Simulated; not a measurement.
**Ni: single-point calculation (part 3 of 3)**

Continued. System: Ni (14 atoms in the cell). Method: DFT, PBE, plane waves, PAW, spin-polarised; cutoff 420 eV, 1×1×22 k-mesh, Gaussian smearing of 0.05 eV, collinear spins. The structure derives from an entry of the Crystallography Open Database.

Geometry of the input (Å; fractional positions):
```
16.5000  0.0000  0.0000
0.0000  16.3000  0.0000
0.0000  0.0000  2.4277
Ni 0.2809  0.5000  0.0000
Ni 0.5744  0.7115  0.0000
Ni 0.5745  0.5000  0.0000
Ni 0.5744  0.2885  0.0000
Ni 0.5000  0.6083  0.5000
Ni 0.5000  0.3917  0.5000
Ni 0.3495  0.6087  0.5000
Ni 0.3495  0.3913  0.5000
Ni 0.6505  0.6087  0.5000
Ni 0.6505  0.3913  0.5000
Ni 0.4256  0.7115  0.0000
Ni 0.4255  0.5000  0.0000
Ni 0.4256  0.2885  0.0000
Ni 0.7191  0.5000  0.0000
```

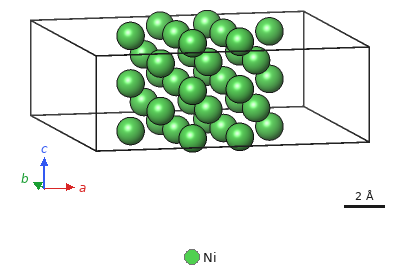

**Figure 1.** The input geometry (spheres-only view of the 2 repeat of the cell, with the vacuum cut short, seen slightly off an axis). An atom can appear more than once, as a periodic image.

The program's output, continued
```
  k-point 1 ↑: bands = ["-103.1520", "-103.1490", "-103.0984", "-103.0948", "-102.8171", "-102.8171", "-102.8167", "-102.8166", "-102.6364", "-102.6363", "-102.6352", "-102.6350", "-102.6288", "-102.6288", "-63.5976", "-63.5745", "-63.5545", "-63.5294", "-63.5053", "-63.5010", "-63.4961", "-63.4850", "-63.4592", "-63.4591", "-63.3523", "-63.3486", "-63.3467", "-63.3455", "-63.3424", "-63.3376", "-63.1730", "-63.1729", "-63.1708", "-63.1708", "-63.0738", "-63.0734", "-63.0675", "-63.0666", "-63.0633", "-63.0627", "-63.0451", "-63.0430", "-63.0309", "-63.0296", "-63.0295", "-63.0279", "-63.0241", "-63.0228", "-62.9785", "-62.9773", "-62.9225", "-62.9215", "-62.9176", "-62.9167", "-62.8990", "-62.8987", "-7.6427", "-6.3155", "-6.1910", "-4.8874", "-4.7231", "-4.4973", "-4.1152", "-4.0460", "-3.7533", "-3.6668", "-3.5782", "-3.4909", "-3.3408", "-3.1614", "-3.0571", "-2.9181", "-2.5786", "-2.4785", "-2.2259", "-2.2239", "-2.1168", "-2.0572", "-2.0496", "-1.9948", "-1.8374", "-1.8209", "-1.7976", "-1.7851", "-1.7293", "-1.6646", "-1.6125", "-1.6119", "-1.5992", "-1.5646", "-1.5110", "-1.5095", "-1.3962", "-1.3768", "-1.3370", "-1.3258", "-1.2340", "-1.1998", "-1.1659", "-1.0663", "-1.0514", "-0.9541", "-0.9249", "-0.8495", "-0.7776", "-0.7463", "-0.7289", "-0.6073", "-0.6070", "-0.5779", "-0.5228", "-0.4534", "-0.4477", "-0.4317", "-0.3946", "-0.3508", "-0.3164", "-0.2089", "-0.1652", "-0.1649", "-0.1591", "-0.1531", "-0.1421", "-0.0590", "-0.0579", "-0.0472", "0.0438", "0.0479", "0.0514", "0.0862", "0.0997", "0.1603", "0.1967", "0.2649", "0.7361", "0.9087", "1.4088", "1.6073", "2.0083", "2.0575", "2.4329", "3.0299", "3.8280", "3.9198", "4.4563", "5.1985", "5.5067", "5.5149", "5.5340", "5.5724", "5.8767", "6.1671", "6.4561", "6.5993", "7.0061", "7.0198", "7.2732", "7.3069"]
  k-point 2 ↑: bands = ["-103.1509", "-103.1480", "-103.0977", "-103.0939", "-102.8161", "-102.8161", "-102.8157", "-102.8157", "-102.6355", "-102.6354", "-102.6343", "-102.6342", "-102.6279", "-102.6279", "-63.5958", "-63.5725", "-63.5521", "-63.5281", "-63.5153", "-63.5110", "-63.4956", "-63.4849", "-63.4595", "-63.4580", "-63.3573", "-63.3558", "-63.3506", "-63.3439", "-63.3416", "-63.3364", "-63.1819", "-63.1818", "-63.1804", "-63.1803", "-63.0821", "-63.0818", "-63.0762", "-63.0755", "-63.0719", "-63.0714",
      "-63.0437", "-63.0420", "-63.0299", "-63.0287", "-63.0285", "-63.0273", "-63.0233", "-63.0224", "-62.9777", "-62.9768", "-62.9217", "-62.9209", "-62.9169", "-62.9162", "-62.8984", "-62.8981", "-7.4792", "-6.1620", "-6.0393", "-4.7559", "-4.5849", "-4.3605", "-4.0024", "-3.9322", "-3.6599", "-3.5385", "-3.4901", "-3.4203", "-3.2466", "-3.0522", "-2.9437", "-2.8931", "-2.5143", "-2.4787", "-2.2984", "-2.2898", "-2.1738", "-2.0964", "-2.0655", "-2.0018",
      "-1.8533", "-1.8452", "-1.8436", "-1.7549", "-1.7401", "-1.7192", "-1.6699", "-1.5991", "-1.5914", "-1.5664", "-1.5482", "-1.5381", "-1.5195", "-1.4089", "-1.3650", "-1.3583", "-1.2211", "-1.1413", "-1.1213", "-1.1026", "-1.0067", "-0.9527", "-0.9282", "-0.9201", "-0.8556", "-0.8481", "-0.7802", "-0.6765", "-0.6491", "-0.6466", "-0.5011", "-0.4983", "-0.4930", "-0.4088", "-0.3999", "-0.3752", "-0.3401", "-0.3268", "-0.2892", "-0.2153",
      "-0.1971", "-0.1810", "-0.1353", "-0.0501", "-0.0389", "-0.0270", "-0.0233", "-0.0179", "0.0218", "0.0261", "0.0938", "0.1209", "0.3038", "0.4339", "1.0255", "1.1392", "1.7745", "1.8730", "2.2896", "2.3724", "2.6218", "3.3567", "4.0870", "4.1311", "4.6046", "5.3625", "5.6553", "5.6717", "5.7194", "5.7489", "6.0375", "6.3303", "6.6185", "6.7484", "7.1613", "7.1803", "7.4135", "7.4472"]
  k-point 11 ↓: bands = ["-102.1772", "-102.1771", "-102.1458", "-102.1391", "-101.8721", "-101.8721", "-101.8720", "-101.8720", "-101.7060", "-101.7060", "-101.6791", "-101.6791", "-101.6724", "-101.6724", "-62.7152", "-62.7113", "-62.6633", "-62.6374", "-62.6053", "-62.5990", "-62.5733", "-62.5617", "-62.5568", "-62.5546", "-62.5528", "-62.5470", "-62.4157", "-62.4155", "-62.4152", "-62.4139", "-62.3903", "-62.3853", "-62.3662", "-62.3615", "-62.2747", "-62.2726", "-62.2439", "-62.2406", "-62.2364", "-62.2344", "-62.1739", "-62.1711", "-62.1708", "-62.1684", "-62.1213", "-62.1192", "-62.1155", "-62.1131", "-62.0518", "-62.0511", "-62.0436", "-62.0425", "-62.0324", "-62.0321", "-62.0282", "-62.0281", "-3.5152", "-3.4926", "-3.4565", "-3.4331", "-3.1835", "-3.0064", "-2.9404", "-2.8898", "-2.7843", "-2.7188", "-2.5971", "-2.5111", "-2.4684", "-2.3892", "-2.3828", "-2.2803", "-2.2555", "-2.1364", "-2.1240", "-1.9098", "-1.7936", "-1.5398", "-1.5274", "-1.3941", "-1.2669", "-1.2221", "-1.2218", "-1.1841", "-1.1398", "-1.0539", "-1.0465", "-0.8837", "-0.7945", "-0.7929", "-0.6835", "-0.6577", "-0.4717", "-0.4623", "-0.4422", "-0.4001", "-0.2977", "-0.2696", "-0.1482", "-0.1128", "-0.0193", "0.2062", "0.2157", "0.2456", "0.3097", "0.3375", "0.3657", "0.3861", "0.4506", "0.5928", "0.6001", "0.6996", "0.7041", "0.7432", "0.7546", "0.7750", "0.8083", "0.8688", "0.8691", "0.8857", "1.0153", "1.0175", "1.0570", "1.1529", "1.1719", "1.2053", "1.9820", "2.3104", "2.6207", "2.6562", "2.7047", "3.0026", "3.2502", "3.7860", "3.8838", "3.9497", "4.3078", "4.4926", "5.3567", "6.0242", "6.3243", "6.6790", "7.6891", "7.9097", "8.0234", "8.1670", "8.3118", "8.5262", "8.6177", "8.9342", "9.0430", "9.2975", "9.3452", "9.9113", "10.1612", "10.3721", "10.3801", "10.3823"]
```

Key numbers

```json
{"quantity": "outcome", "value": "converged"}
{"quantity": "electrons treated", "value": "252"}
{"quantity": "free energy", "value": "−81746.4540 eV"}
{"quantity": "Fermi energy", "value": "0.699 eV"}
{"quantity": "gap on the k-point mesh", "value": "none (metallic)"}
{"quantity": "net moment of the cell", "value": "10.11 μB"}
{"quantity": "integrated absolute moment", "value": "11.39 μB"}
{"quantity": "largest force (length of the vector)", "value": "0.004 eV/Å"}
{"quantity": "hardware", "value": "4 threads of Intel Xeon (Granite Rapids), 32 GiB of memory available, shared host"}
{"quantity": "wall time", "value": "69 s (CPU time 4.4 min)"}
{"quantity": "peak memory", "value": "4 GiB"}
```

Remarks

Settings noted for this run: basis.ecutrho_ratio set to 9.
